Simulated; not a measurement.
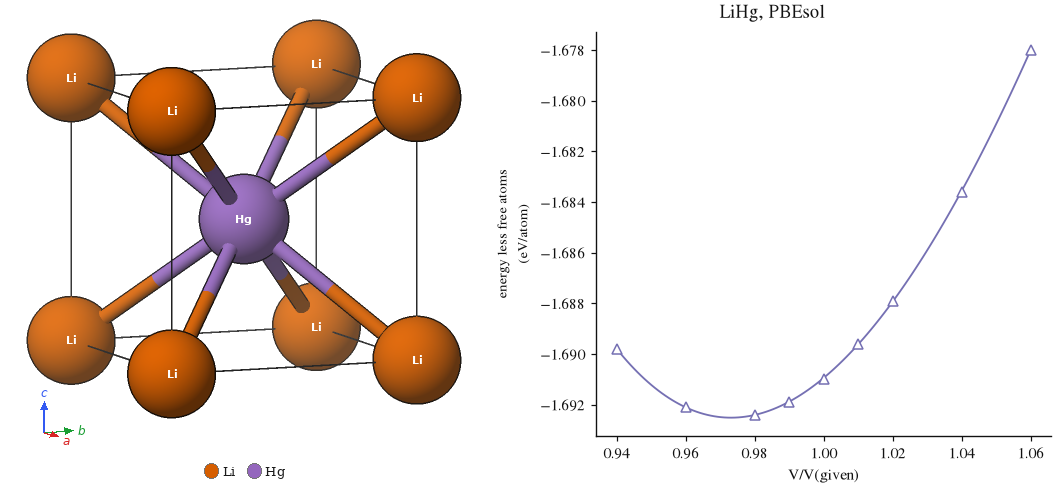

The plot gives the computed energy less free atoms against V/V(given) for LiHg, space group Pm-3m (No. 221). The conventional cell is drawn beside the plot.

Starting cell:
```xyz
2
Lattice="3.2870 0.0000 0.0000 0.0000 3.2870 0.0000 0.0000 0.0000 3.2870" Properties=species:S:1:pos:R:3 pbc="T T T"
Li    0.0000    0.0000    0.0000
Hg    1.6435    1.6435    1.6435
```

Computed with an electronic-structure code: periodic Kohn-Sham DFT of a crystal at fixed atoms, scaled to the stated factor times the given cell; pressure positive in compression, energy less spherical unpolarised free atoms. Level: PBEsol, no spin-orbit coupling.

method all-electron LAPW; relativity scalar; k mesh 12×12×12; occupations Fermi–Dirac; smearing width 0.05 eV; basis error target 0.25 (meV/atom); nucleus Gaussian.

V(given) is 17.76 Å³/atom.

From this curve and the settings, what does the calculation give for the pressure at the same points?

The pressure falls from 1.524 GPa at V/V(given) 0.94 to −2.733 GPa at 1.06, and changes sign near 0.97.

```json
{"V/V(given)": "0.94", "pressure (GPa)": "1.524"}
{"V/V(given)": "0.96", "pressure (GPa)": "0.567"}
{"V/V(given)": "0.98", "pressure (GPa)": "-0.277"}
{"V/V(given)": "0.99", "pressure (GPa)": "-0.661"}
{"V/V(given)": "1.00", "pressure (GPa)": "-1.021"}
{"V/V(given)": "1.01", "pressure (GPa)": "-1.359"}
{"V/V(given)": "1.02", "pressure (GPa)": "-1.676"}
{"V/V(given)": "1.04", "pressure (GPa)": "-2.248"}
{"V/V(given)": "1.06", "pressure (GPa)": "-2.733"}
```

Limits of the calculation: no spin-orbit coupling on heavy atoms.

Run times: 9 timed runs behind this (inputs of 2 atoms) took 8.6 to 11 s of wall time each (median 9.3 s), on one thread of Intel Xeon 6975P-C (Granite Rapids). Launch command: `dft run input.yaml --threads 1 --pin off --max-ram 3072MiB --backend cpu --events-out ev --progress --plain --runs-dir out`. The hosts were shared, so the times are rough. The program was a development build.
